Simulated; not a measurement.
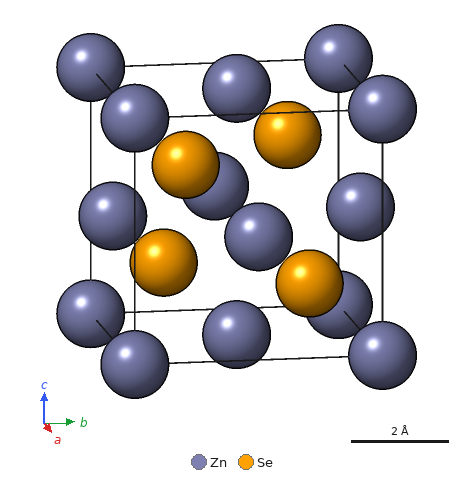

Crystal structure, spheres-only style, seen slightly off an axis. The wireframe shows the conventional unit cell.

The cell is given by a = 5.22 Å, b = 5.22 Å, c = 5.22 Å, α = 90.00°, β = 90.00°, γ = 90.00°.

Q: Find the formula by counting the atoms in the cell.

A: ZnSe. The cell holds 4 Zn, 4 Se, counting shared atoms by their share.

Q: What are the crystal system and the lattice centring?

A: Face-centred cubic.

Q: State the space group and its number.

A: F-43m (No. 216), with Zn on 4a and Se on 4c.

Q: Which textbook structure type do you recognise?

A: Zinc blende (sphalerite type).

The model was built from a structure as deposited in the Crystallography Open Database. The cell was then strained or its atoms displaced on purpose. It went into a calculation with the program.

Cost: the PBE phonon run behind this took 4.2 min of wall time on one thread of Intel Xeon at 2.5 GHz (Skylake/Cascade Lake), with a peak memory of 0.84 GiB. The host was shared, and the program was a development build.
